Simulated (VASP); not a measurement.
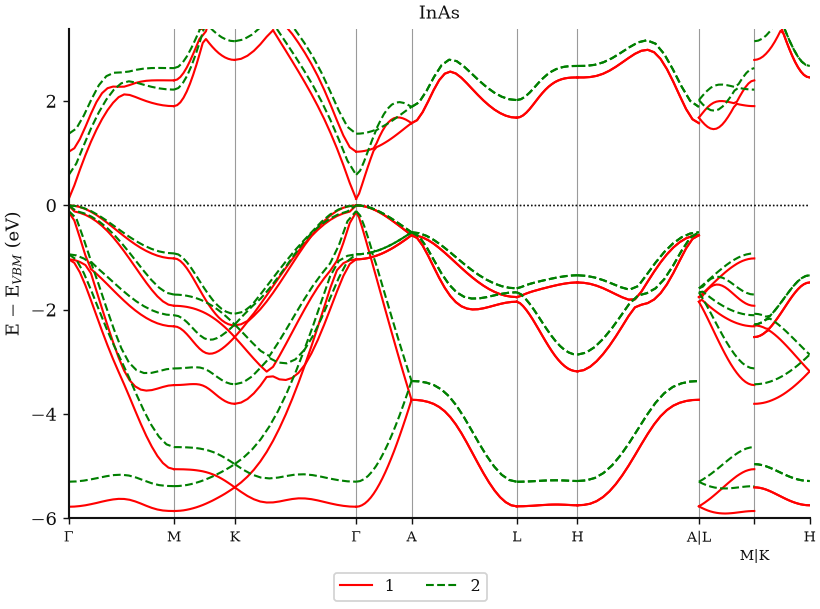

Band structures of wurtzite InAs, space group P6_3mc (No. 186), 4 atoms in the cell (a = 4.311 Å, c = 7.089 Å (hexagonal axes)), by two methods on the same cell. Each is counted from its own valence-band top.

Q: Which curve is which? The methods: TB-mBJ, r2SCAN.

A: 1 is r2SCAN; 2 is TB-mBJ. r2SCAN gives a gap of 0.13 eV along the path and TB-mBJ gives a gap of 0.59 eV along the path.

Settings. r2SCAN: VASP PAW PBE potentials, release 64 (In_d, As), no spin polarisation, no spin-orbit coupling, 7×7×4 k mesh, 520 eV cutoff, Fermi-Dirac smearing of 0.05 eV (VASP 6.6.1). TB-mBJ: VASP PAW PBE potentials, release 64 (In_d, As), no spin polarisation, no spin-orbit coupling, 7×7×4 k mesh, 520 eV cutoff, Fermi-Dirac smearing of 0.05 eV (VASP).

The PAW data sets were made with another functional. Spin-orbit coupling is left out, which matters for In and As. The usual form of InAs is zincblende. LDA, GGA and most meta-GGA functionals understate gaps. TB-mBJ: this is a model potential built to give gaps, with no total energy.

Wall times with 4 atoms in the input: TB-mBJ band structure, 4.6 min on one MPI rank of AMD EPYC 9R45 (Zen 5); r2SCAN band structure, 13 min on one MPI rank of AMD EPYC 9R14 (Zen 4). Launch command: `mpirun -np 1 vasp_std > vasp.out`. This isn't a like-for-like benchmark. The hosts were shared, so the times are rough.
